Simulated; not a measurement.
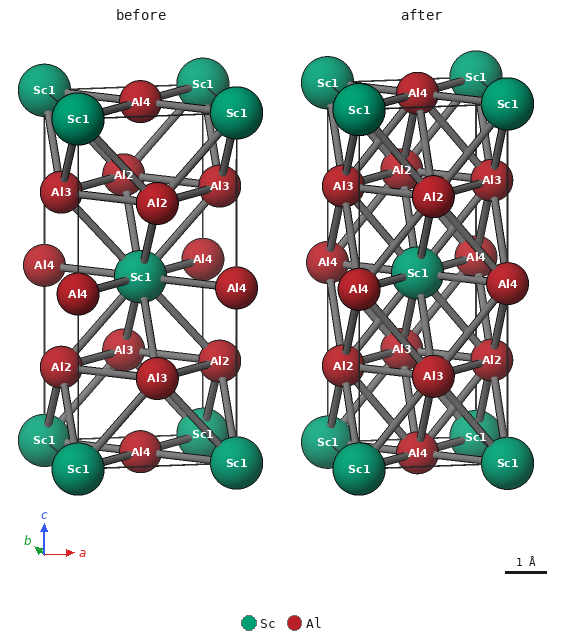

Left: a symmetric starting cell of ScAl3. Right: the same structure after one change, at the same scale. The picture is a ball-and-stick view of the conventional cell (2 times the calculation's cell), seen slightly off an axis. Lengths and directions refer to the drawn axes.

Level of theory: DFT PBE, scalar-relativistic, plane waves, PAW. Set-up: plane-wave cutoff 420 eV; k-point mesh 14 × 14 × 14; occupations gaussian; smearing width 0.1 eV; no spin polarisation.

What distinguishes the right structure from the left one?

Answer. The cell is strained by +2.7 % along c and −6.3 % across it (volume −9.9 %), the atoms keeping their fractional coordinates. No relaxation follows. The starting cell wasn't computed here and needn't be at equilibrium, so the pressure needn't be due to the change alone.

What does the change do?

Answer. The pressure is 11.1 GPa (not all of it need come from the change, since the unchanged cell can be under pressure at this level too). The principal stresses (compression positive) are 0.1 GPa along c and 16.6 GPa across it. All forces vanish by symmetry. Some distances before and after: Al–Al 2.847 → 2.667 Å, Al–Sc 2.847 → 2.667 Å, Al–Al 2.990 → 2.952 Å, Al–Sc 2.990 → 2.952 Å. The space group stays I4/mmm (No. 139).

Timing: the PBE single point behind this (4 atoms in its input) took 29 s (wall time) on one thread (processor not recorded). Command: `dft run input.yaml --threads 1 --pin off --max-ram 1331MiB --backend cpu --events-out ev --progress --plain --runs-dir out`. The program was a development build.
